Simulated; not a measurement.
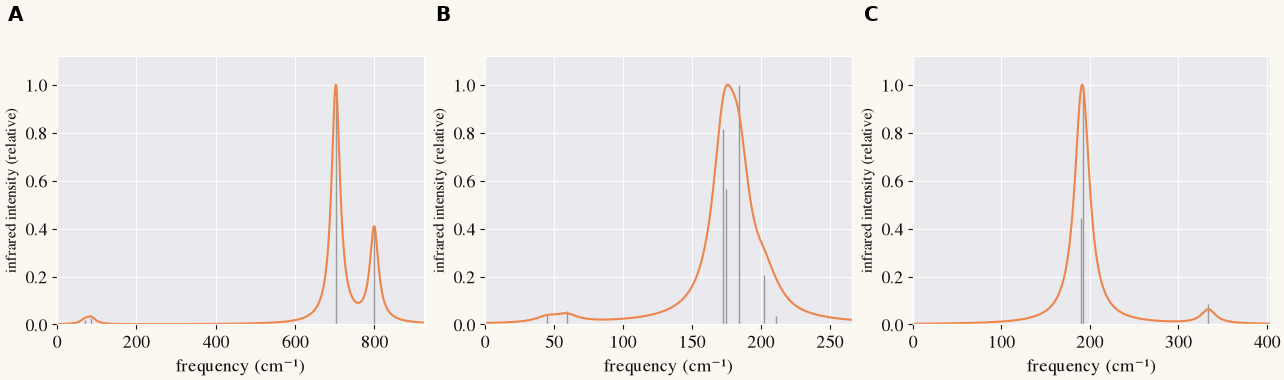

Each panel shows the infrared spectrum of the zone-centre phonons for one of these solids: BaHI, P4/nmm (No. 129), 27.4 Å³/atom; CaBr₂, Pnnm (No. 58), 31.9 Å³/atom; LaSF, P4/nmm (No. 129), 18.4 Å³/atom.

How it was computed, with an electronic-structure code: perturbation theory at the zone centre of a relaxed insulator, optical modes (intensities summed over a level), dielectric tensors and Born charges, a negative frequency is imaginary, spin-unpolarised plane waves. Level: PBEsol.

> Match the panels to the solids.

A is BaHI (strongest line at 702.8, highest clear line at 799.4 cm⁻¹); B is CaBr₂ (strongest line at 184.2, highest clear line at 202.6 cm⁻¹); C is LaSF (strongest line at 192.2, highest clear line at 334.2 cm⁻¹).

For BaHI, limits of the calculation: empty bands loosely converged; response not fully shown to be converged on the k mesh; reference bands not vouched for.

For LaSF, limits of the calculation: empty bands loosely converged; response not fully shown to be converged on the k mesh; reference bands not vouched for.

Run times: 3 timed runs behind this (PBEsol phonon) took 17 s to 2 min of wall time each, on 2 threads of AMD EPYC 7R13 (Zen 3), plus one NVIDIA H100 GPU for 2 of the runs. The hosts were shared, so the times are rough. The program was a development build.
